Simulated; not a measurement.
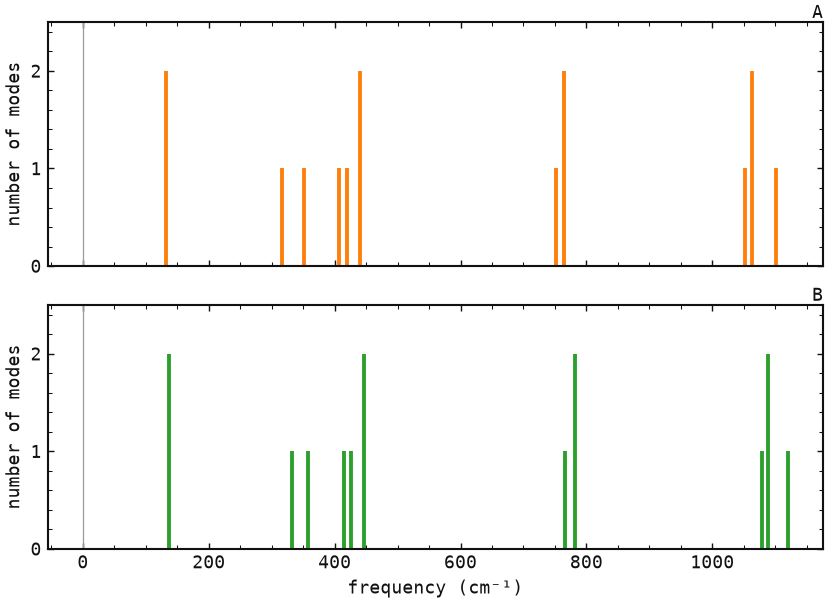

The figure compares two calculations of the zone-centre optical phonon frequencies (the three acoustic modes are left out). The first is for SiO₂, space group I-42d (No. 122).

The given structure:
```
Si O
1.0
    -2.49162    2.49162    3.66830
     2.49162   -2.49162    3.66830
     2.49162    2.49162   -3.66830
Si O
2 4
Direct
  0.00000 0.00000 0.00000
  0.75000 0.25000 0.50000
  0.97117 0.62500 0.84617
  0.37500 0.22117 0.34617
  0.77883 0.12500 0.15383
  0.87500 0.02883 0.65383
```

Calculation: harmonic phonon frequencies at the zone centre with atoms at rest in the given cell, without the long-range term of polar modes, the three translations left out, imaginary frequencies are negative; plane waves with PAW datasets, Γ-centred k mesh. Level: PBEsol, no spin polarisation.

- wave cutoff: 420 eV
- k mesh: 8×8×8
- occupations: fixed
- pressure: 0 GPa
- phonon method: linear response

In the second, the level changes from PBEsol to LDA, and the cell is that level's own (14.73 against 15.18 Å³/atom).

Which of A and B is the second calculation, and what did the change do?

Answer. B. The highest mode rises from 1101.4 to 1120.0 cm⁻¹ (+1.7 %) and the lowest optical mode rises from 131.9 to 136.3 cm⁻¹ (+3.3 %).

Wall times: LDA phonon run, 3.8 min; PBEsol phonon run, 4.2 min. They ran on 2 threads of Intel Xeon Platinum 8259CL (Skylake/Cascade Lake). Launch command: `dft run input.yaml --threads 2 --pin off --max-ram 6144MiB --backend cpu --events-out ev --progress --plain --runs-dir out`. The times give a sense of scale, and aren't a controlled comparison. The hosts were shared, and the program was a development build.
